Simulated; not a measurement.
**What a change does: single-point calculation on BaTiO3**

System: BaTiO3 (P1, 15 atoms in the cell).
Method of the first run: DFT PBE, scalar-relativistic, plane waves, PAW, no spin polarisation.

The structure derives from an entry of the Crystallography Open Database. Text and figures count atoms from 1; the logs count them from 0 in places.

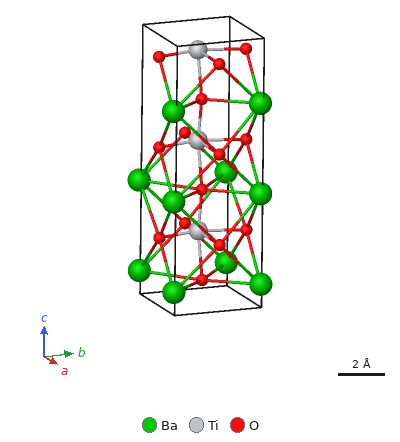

Fig. 1: The structure as given in the input (ball-and-stick view of the cell of the calculation, seen slightly off an axis). An atom can appear more than once, as a periodic image.

## Input file, the first run
```yaml
crystal:
  lattice:
    - [2.8630706609, -1.6529946168, -2.3563003513]
    - [0.0, 3.3059892335, -2.3563003513]
    - [8.8755190487, 4.7936843886, 6.8332710189]
  atoms:
    - { symbol: Ba, position: [0.9198303328, 0.9950454834, 0.7521515055] }
    - { symbol: Ba, position: [0.9864969995, 0.9950454834, 0.0854848389] }
    - { symbol: Ba, position: [0.9531636662, 0.9950454834, 0.4188181722] }
    - { symbol: Ti, position: [0.3884562334, 0.4808124839, 0.9235625054] }
    - { symbol: Ti, position: [0.4551229, 0.4808124839, 0.2568958387] }
    - { symbol: Ti, position: [0.4217895667, 0.4808124839, 0.590229172] }
    - { symbol: O, position: [0.420276356, 0.0222297307, 0.9132979497] }
    - { symbol: O, position: [0.4869430227, 0.0222297307, 0.246631283] }
    - { symbol: O, position: [0.4536096894, 0.0222297307, 0.5799646163] }
    - { symbol: O, position: [-0.0691000643, 0.511606151, 0.9132979497] }
    - { symbol: O, position: [-0.0024333976, 0.511606151, 0.246631283] }
    - { symbol: O, position: [-0.0357667309, 0.511606151, 0.5799646163] }
    - { symbol: O, position: [0.5039638087, 0.511606151, 0.0764234231] }
    - { symbol: O, position: [0.4706304754, 0.511606151, 0.4097567564] }
    - { symbol: O, position: [0.437297142, 0.511606151, 0.7430900898] }
basis:
  ecutwfc: 420
kpoints:
  mp_grid: { grid: [6, 6, 2] }
hamiltonian:
  xc: pbe
scf:
  occupations: { method: gaussian, width: 0.05 }
output:
  forces: true
  stress: true
  eigenvalues: true
```

Command:
```bash
dft run input.yaml --threads 2 --pin off --max-ram 5120MiB --backend cpu --events-out ev --progress --plain --runs-dir out
```

Hardware: 2 threads of Arm Neoverse V1, 24 GiB of memory available, shared host.

## Output, shortened to warnings, some set-up lines, iterations and results (the first run)
```
Basis set: ecut = 420 eV, 3957 PW (Γ), exchange–correlation on 60×60×180 points (8 copies of the dense FFT grid, shifted against one another)
Symmetry: 1 space group operations
k-points: 40 of 72 (time reversal used)
Initial density: superposition of atomic densities (neutral atoms: chi_scale 0, normalization atom), corrected by the library's trained network
[...]
SCF iter   1: F=—  HF=-30478.433488 eV  |F-HF|=—  |Δ(HF+E_count)|=         —  Δρ=1.65e-3  dr2=5.05e-3  ethr=1.77e-3  ⟨swp⟩=6.3  Hψ=12656  notcnv=0  defer=8
SCF iter   2: F=—  HF=-30478.433268 eV  |F-HF|=—  |Δ(HF+E_count)|=   2.20e-4  Δρ=8.16e-4  dr2=1.16e-3  ethr=4.21e-6  ⟨swp⟩=2.0  Hψ=5874  notcnv=0  defer=48
SCF iter   3: F=—  HF=-30478.433853 eV  |F-HF|=—  |Δ(HF+E_count)|=   5.85e-4  Δρ=1.57e-4  dr2=9.02e-5  ethr=9.63e-7  ⟨swp⟩=2.0  Hψ=3767  notcnv=0
SCF iter   4: F=—  HF=-30478.433958 eV  |F-HF|=—  |Δ(HF+E_count)|=   1.05e-4  Δρ=6.12e-5  dr2=1.24e-5  ethr=7.51e-8  ⟨swp⟩=2.1  Hψ=4330  notcnv=0
SCF iter   5: F=—  HF=-30478.433957 eV  |F-HF|=—  |Δ(HF+E_count)|=   9.28e-7  Δρ=2.07e-5  dr2=1.10e-6  ethr=1.03e-8  ⟨swp⟩=2.1  Hψ=4564  notcnv=0
SCF iter   6: F=-30478.433957 eV  HF=-30478.433957 eV  |F-HF|=2.13e-9  |Δ(HF+E_count)|=   3.24e-8  Δρ=4.29e-6  dr2=2.97e-8  ethr=8.33e-11  ⟨swp⟩=4.2  Hψ=12604  notcnv=0
SCF 1 converged in 6 iterations: F = -30478.433957 eV  dr2 = 2.97e-8
SCF converged after 6 iterations
Free energy (F): -30478.433957 eV
Harris-Foulkes:  -30478.433957 eV  (|F-HF|=2.13e-9)
Internal energy: -30478.433957 eV  (E = F + TS)
E sigma→0 (E₀):  -30478.433957 eV
Fermi energy:    10.889483 eV
--- Per-component energies (eV) ---
  E_band       = -487.987142
  E_kinetic    = 2905.384461
  E_local      = -6533.537522  (includes V_loc(G=0)·N_el)
  E_nonlocal   = 611.928313
  E_hartree    = 2545.883864
  E_xc         = -1472.377986
  E_vxc        = -1635.539787  (∫ρ·V_xc dr)
  E_paw        = -20234.112151  (= ΣΔE_a)
  E_vpaw       = -928.017355  (= ΣTr[D̂ρ^β])
  E_aug_tail   = 0.022148  (compensation charges beyond the density's cutoff)
  E_ewald      = -8301.625083
  E_smearing   = -0.000000  (= −TS)
  E_closure    = -0.000000  (closes the sum)
  Σ components = -30478.433957   (vs F -30478.433957, Δ=0.00e0)
--- Forces (eV/Å), atoms counted from 1 ---
  atom   1  Ba    -0.01910747     0.00067506    -0.00057077
  atom   2  Ba    -0.22577250     0.58237954     0.82814143
  atom   3  Ba    -0.05613230    -0.03231811    -0.04312978
  atom   4  Ti     0.82732211    -0.55944958    -0.75777315
  atom   5  Ti    -0.18880901    -0.09958879    -0.12105237
  atom   6  Ti    -0.13623625    -0.08294681    -0.08497677
  atom   7  O     -0.13544354     0.02097145    -0.11622151
  atom   8  O      0.01484995     0.04627242     0.05849184
  atom   9  O      0.03543983     0.03593242     0.02292375
  atom  10  O      0.71134942    -0.45245954    -0.62334184
  atom  11  O      0.01450111     0.03522787     0.04619907
  atom  12  O      0.04519642     0.01347844     0.02021044
  atom  13  O     -1.21912369     0.34121983     0.55646599
  atom  14  O      0.11828152     0.07299024     0.09416396
  atom  15  O      0.21369415     0.07761662     0.12036340
  max |Σ_I F_I| component: 1.06e-4 eV/Å
--- Stress (GPa, compression-positive) ---
       -4.119869       0.159142       0.200195
        0.159142       1.263540       1.504601
        0.200194       1.504601       2.429741
  P = ⅓ Tr σ = -0.1422 GPa (-1.422 kbar)
```

The second run used a changed input.

## The two runs side by side

| quantity | the first run | the second run |
| --- | --- | --- |
| outcome | converged | converged |
| free energy per atom (eV) | −2031.8956 | −2027.0257 |
| gap on the mesh (eV) | 2.35 | 2.17 |
| pressure (GPa) | −0.14 | 5.07 |
| largest force (eV/Å) | 1.383 | 3.529 |
| SCF iterations | 6 | 7 |
| irreducible k-points | 40 | 40 |
| plane waves at Γ | 3957 | 1311 |
| wall time (shared host) | 29 s | 11 s |

What was changed in the input?

The change (lines with − go, lines with + come):
```diff
-  ecutwfc: 420
+  ecutwfc: "200 eV"
+  ecutrho_ratio: 9
```

The free energy of the second run is 4869.9 meV per atom higher, which measures how much it depends on this numerical setting. The gap on the mesh goes from 2.35 to 2.17 eV. The pressure goes from −0.14 to 5.07 GPa. The largest force goes from 1.383 to 3.529 eV/Å. More plane waves can only lower the energy of a fixed Hamiltonian, so the higher cutoff gives the lower value. The SCF takes 7 iterations against 6. The plane waves at Γ go from 3957 to 1311. On the same kind of shared host the second run took about 0.39 times as long.

## Output, shortened to warnings, some set-up lines, iterations and results (the second run)
```
Warning: basis.ecutwfc = 200 eV is below the records' recommended 420 eV, and the density's cutoff is lower with it unless basis.ecutrho_ratio is high enough to keep the records' density cutoff: compare with a run at a higher cutoff
Basis set: ecut = 200 eV, 1311 PW (Γ), exchange–correlation on 60×60×180 points (8 copies of the dense FFT grid, shifted against one another)
Symmetry: 1 space group operations
k-points: 40 of 72 (time reversal used)
Initial density: superposition of atomic densities (neutral atoms: chi_scale 0, normalization atom), corrected by the library's trained network
[...]
SCF iter   1: F=—  HF=-30411.015427 eV  |F-HF|=—  |Δ(HF+E_count)|=         —  Δρ=1.33e-1  dr2=1.54e1  ethr=1.77e-3  ⟨swp⟩=6.1  Hψ=12553  notcnv=0  defer=15
SCF iter   2: F=—  HF=-30405.629254 eV  |F-HF|=—  |Δ(HF+E_count)|=    5.39e0  Δρ=4.78e-2  dr2=1.20e0  ethr=1.77e-3  ⟨swp⟩=2.2  Hψ=6247  notcnv=0  defer=243
SCF iter   3: F=—  HF=-30405.372321 eV  |F-HF|=—  |Δ(HF+E_count)|=   2.57e-1  Δρ=1.13e-2  dr2=9.11e-2  ethr=9.98e-4  ⟨swp⟩=2.0  Hψ=4914  notcnv=0  defer=243
SCF iter   4: F=—  HF=-30405.385443 eV  |F-HF|=—  |Δ(HF+E_count)|=   1.31e-2  Δρ=7.90e-4  dr2=8.33e-4  ethr=7.59e-5  ⟨swp⟩=2.0  Hψ=3905  notcnv=0  defer=243
SCF iter   5: F=—  HF=-30405.385368 eV  |F-HF|=—  |Δ(HF+E_count)|=   7.57e-5  Δρ=1.25e-4  dr2=1.58e-5  ethr=6.94e-7  ⟨swp⟩=2.0  Hψ=3828  notcnv=0  defer=3
SCF iter   6: F=—  HF=-30405.384966 eV  |F-HF|=—  |Δ(HF+E_count)|=   4.02e-4  Δρ=2.76e-5  dr2=1.23e-6  ethr=1.32e-8  ⟨swp⟩=2.0  Hψ=5155  notcnv=0  defer=3
SCF iter   7: F=-30405.384966 eV  HF=-30405.384966 eV  |F-HF|=3.99e-8  |Δ(HF+E_count)|=   6.56e-8  Δρ=6.30e-6  dr2=8.23e-8  ethr=8.33e-11  ⟨swp⟩=5.3  Hψ=10166  notcnv=0
SCF 1 converged in 7 iterations: F = -30405.384966 eV  dr2 = 8.23e-8
SCF converged after 7 iterations
Free energy (F): -30405.384966 eV
Harris-Foulkes:  -30405.384966 eV  (|F-HF|=3.99e-8)
Internal energy: -30405.384966 eV  (E = F + TS)
E sigma→0 (E₀):  -30405.384966 eV
Fermi energy:    11.011950 eV
--- Per-component energies (eV) ---
  E_band       = -529.301043
  E_kinetic    = 3050.482163
  E_local      = -6387.199526  (includes V_loc(G=0)·N_el)
  E_nonlocal   = 475.298955
  E_hartree    = 2458.164374
  E_xc         = -1520.024947
  E_vxc        = -1697.260001  (∫ρ·V_xc dr)
  E_paw        = -20180.495463  (= ΣΔE_a)
  E_vpaw       = -886.954928  (= ΣTr[D̂ρ^β])
  E_aug_tail   = 0.014561  (compensation charges beyond the density's cutoff)
  E_ewald      = -8301.625083
  E_smearing   = -0.000000  (= −TS)
  E_closure    = -0.000000  (closes the sum)
  Σ components = -30405.384966   (vs F -30405.384966, Δ=0.00e0)
--- Forces (eV/Å), atoms counted from 1 ---
  atom   1  Ba    -0.00967441     0.00879776     0.04405602
  atom   2  Ba    -0.36862654     0.57921400     0.90147223
  atom   3  Ba    -0.04799646    -0.02638283    -0.00691566
  atom   4  Ti     1.40273481    -0.25437884    -3.22816806
  atom   5  Ti    -0.18953316    -0.07353139    -2.91533064
  atom   6  Ti    -0.12590598    -0.04704601    -2.87835769
  atom   7  O     -0.04763721    -1.57290832     0.78878973
  atom   8  O      0.02425408    -1.55401285     0.99701901
  atom   9  O      0.03204126    -1.57748534     0.94179399
  atom  10  O     -0.64672864     0.35855632     0.32077677
  atom  11  O     -1.43241277     0.82625678     0.97139430
  atom  12  O     -1.35602754     0.80289665     0.94471717
  atom  13  O     -0.38756937     0.77006870     1.01248877
  atom  14  O      1.51771224     0.86828122     1.02638900
  atom  15  O      1.63546745     0.89140133     1.07988406
  max |Σ_I F_I| component: 2.73e-4 eV/Å
--- Stress (GPa, compression-positive) ---
        1.520849      -0.232578      -0.337016
       -0.232578       8.018694       1.351868
       -0.337015       1.351870       5.659396
  P = ⅓ Tr σ = 5.0663 GPa (50.663 kbar)
```

For the second run: These settings are looser than, or depart from, a standard set-up, so the numbers are not reference values for this system. Warnings: the cutoff is below the recommended one. The mesh needn't hold the band edges, so the true gap of this method can differ.
